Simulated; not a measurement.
A series of calculations on C

**1. Relaxation**

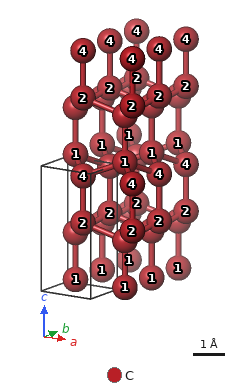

This is the input geometry for a relaxation of solid C (set up in P6_3/mmc). The picture is a ball-and-stick view of the cell of the calculation, repeated 2 × 3 × 2 with one cell outlined, seen slightly off an axis.

Computed with DFT r2SCAN, scalar-relativistic, plane waves, PAW.

Input file:
```yaml
crystal:
  lattice:
    - [2.5220988435, 0.0, 0.0]
    - [-1.2610494217, 2.1842016693, 0.0]
    - [0.0, 0.0, 4.1186]
  atoms:
    - { symbol: C, position: [0.3333333333, 0.6666666667, 0.0625] }
    - { symbol: C, position: [0.6666666667, 0.3333333333, 0.5625] }
    - { symbol: C, position: [0.3333333333, 0.6666666667, 0.4375] }
    - { symbol: C, position: [0.6666666667, 0.3333333333, 0.9375] }
basis:
  ecutwfc: 500
kpoints:
  mp_grid: { grid: [12, 12, 6] }
hamiltonian:
  xc: r2scan
scf:
  occupations: { method: gaussian, width: 0.02 }
output:
  forces: true
  stress: true
  eigenvalues: true
relax:
  adjacent_minimum: "off"
  f_tol: 0.005
  max_steps: 80
  cell: { stress_tol: 0.05 }
```

Command:
```bash
dft run input.yaml --threads 1 --pin off --max-ram 2560MiB --backend cpu --events-out ev --progress --plain --runs-dir out
```

Predict the outcome.

The energy falls by 6.2 meV per atom in 5 accepted moves (6 points after the start). Largest force component: 0.061 eV/Å at the start, 0.00018 eV/Å at the end. The pressure goes from −0.96 to 0.00 GPa. At 1 point the geometry stayed and the basis and grid were re-selected for the new cell (energy shift of less than 0.05 meV per atom at most each time). No atom moves by more than 0.005 Å relative to the cell. The volume changes by −0.3 %, with a = b 2.522 → 2.503 Å (−0.7 %), c 4.119 → 4.169 Å (+1.2 %). Near-neighbour distances that change, for instance: C1–C3 1.544 → 1.561 Å, C1–C4 1.544 → 1.537 Å. The space group stays P6_3/mmc (No. 194). The run took 21 s on 1 thread of Arm Neoverse V1, with other jobs on the host, peak memory 0.35 GiB.

After the run, drawn alike:

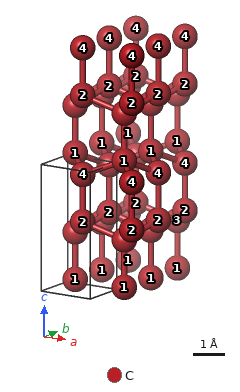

**2. Scan**

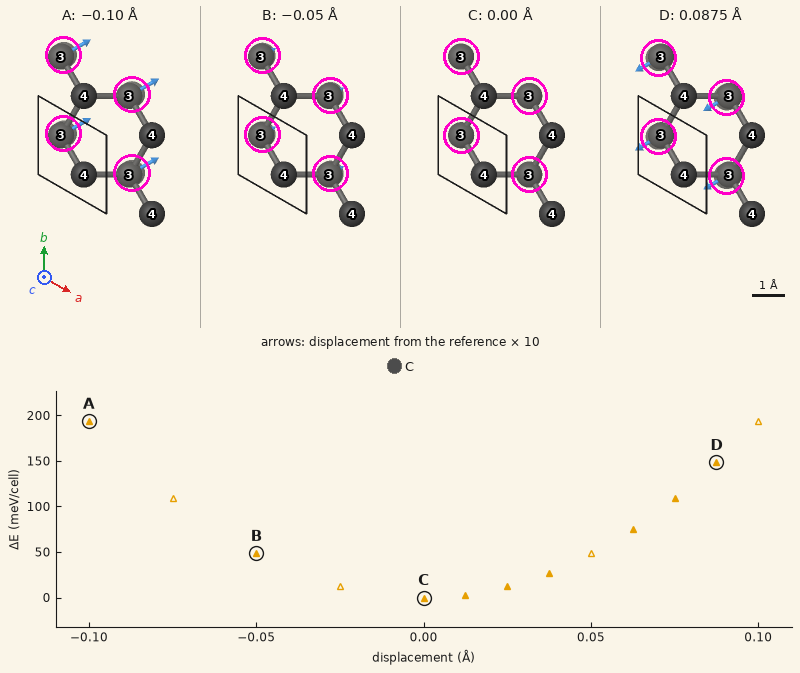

Energy scan for crystalline C (P6_3/mmc), in which a C atom (one in each cell of 4 atoms) is moved towards the nearest copy of atom 1 (C) at 2.503 Å, all else fixed. The lettered frames are marked on the plot. Hollow markers are points alike by symmetry, not computed again. Style: ball-and-stick. Shown: the cell of the calculation, repeated 2 × 2 × 1 with one cell outlined, along the c axis. The ringed atoms are those of the scanned coordinate. Blue arrows: displacements from the reference.

Computed with DFT r2SCAN, scalar-relativistic, plane waves, PAW. (plane-wave cutoff 500 eV; k-point mesh 12 × 12 × 6; occupations gaussian; smearing width 0.05 eV; no spin polarisation). Energies (free energies at the smearing named) are counted from the relaxed crystal.

Describe the profile.

Of the computed points the lowest is at the displacement 0.00 Å, 0.0 meV/cell. At the ends of the scan the energy is 193.7 meV/cell (−0.10 Å) and 193.7 meV/cell (0.10 Å). A fit over the points gives a curvature at zero of about 39 eV/Å². The well is symmetric. At the highest point the shortest interatomic distance is 1.46 Å, against 1.54 Å in the reference. The distortion takes the space group from P6_3/mmc to P1.

The computed points:

| displacement (Å) | ΔE (meV/cell) |
| --- | --- |
| −0.1000 | 193.7 |
| −0.0750 | 109.0 |
| −0.0500 | 48.5 |
| −0.0250 | 12.1 |
| 0.0000 | 0.0 |
| 0.0125 | 3.0 |
| 0.0250 | 12.1 |
| 0.0375 | 27.3 |
| 0.0500 | 48.5 |
| 0.0625 | 75.7 |
| 0.0750 | 109.0 |
| 0.0875 | 148.3 |
| 0.1000 | 193.7 |

Points that are alike by symmetry were computed once.

**3. Scan**

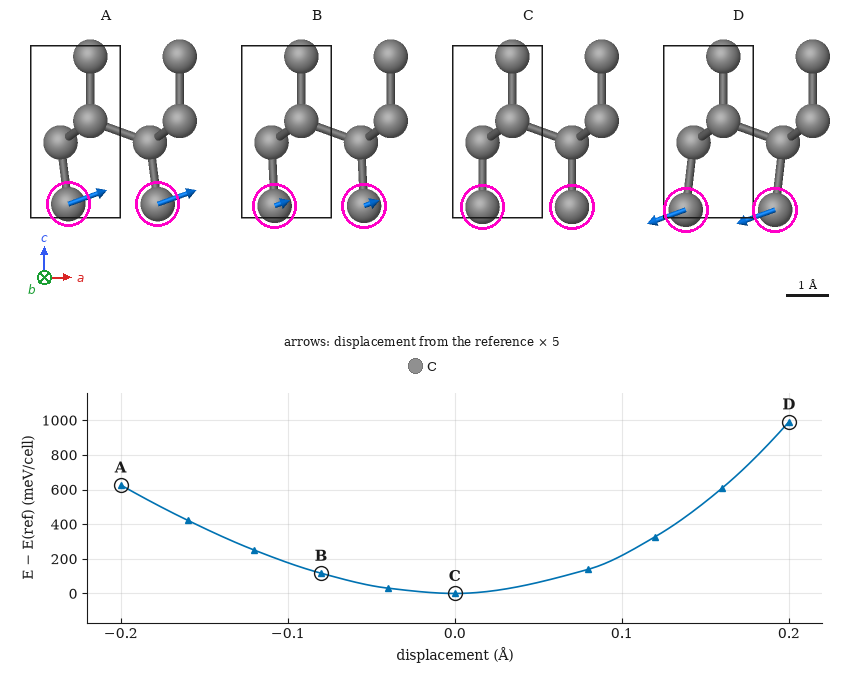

Energy scan for solid C (P6_3/mmc), in which a C atom (one in each cell of 4 atoms) is moved towards the nearest copy of atom 4 (C) at 1.537 Å, all else fixed. The lettered frames are marked on the plot. Style: ball-and-stick. Shown: the cell of the calculation, repeated 2 × 2 × 1 with one cell outlined, along the b axis. The ringed atoms are those of the scanned coordinate. Blue arrows: displacements from the reference.

Computed with an electronic-structure code, DFT r2SCAN, scalar-relativistic, plane waves, PAW. (plane-wave cutoff 500 eV; k-point mesh 12 × 12 × 6; occupations gaussian; smearing width 0.05 eV; no spin polarisation). Energies (free energies at the smearing named) are counted from the relaxed crystal.

**Describe the profile.**

Of the computed points the lowest is at the displacement 0.00 Å, 0 meV/cell. A fit over the points gives a curvature at zero of about 40 eV/Å². The well is lopsided: at ±0.20 Å the energy is 1.6 times higher on the positive side. At the highest point the shortest interatomic distance is 1.34 Å, against 1.54 Å in the reference. The distortion takes the space group from P6_3/mmc to Cm.
